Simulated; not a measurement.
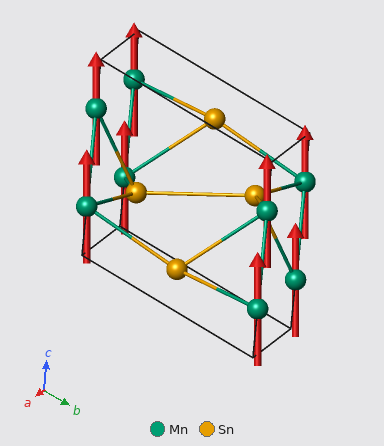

Ball-and-stick drawing of the structure, looking slightly off an axis. The edges of the simulation cell are marked. Arrows are the site magnetic moments above 0.25 μB; longer means larger, and red and blue are up and down (without spin-orbit coupling the axis itself is arbitrary).

This is the state reached for MnSn$_{2}$. All computed values are from DFT PBE, scalar-relativistic, plane waves, PAW. Settings: wavefunction cutoff 420 eV, k-grid 7×7×8, Gaussian smearing of 0.1 eV, collinear spins.

> What do the arrows say about the order?

Ferromagnetic (within this cell). Site moments: 2 Mn +2.5 μB. The net spin moment of the whole cell is 4.5 μB, including what lies between the atoms and on sites without an arrow.

Provenance: a structure based on an entry of the Crystallography Open Database. Earlier steps of the study, as a rule a relaxation of our own, may have changed the cell and positions, so they can lie some per cent off the listed ones. A calculation with the program used it as input.

Time and hardware: a run of the PBE single point behind this (6 atoms in its input) took 46 s of wall time on 4 threads of Intel Xeon Platinum 8488C (Sapphire Rapids), with a peak memory of 1.3 GiB. The host was shared, so the time is rough. The program was a development build.
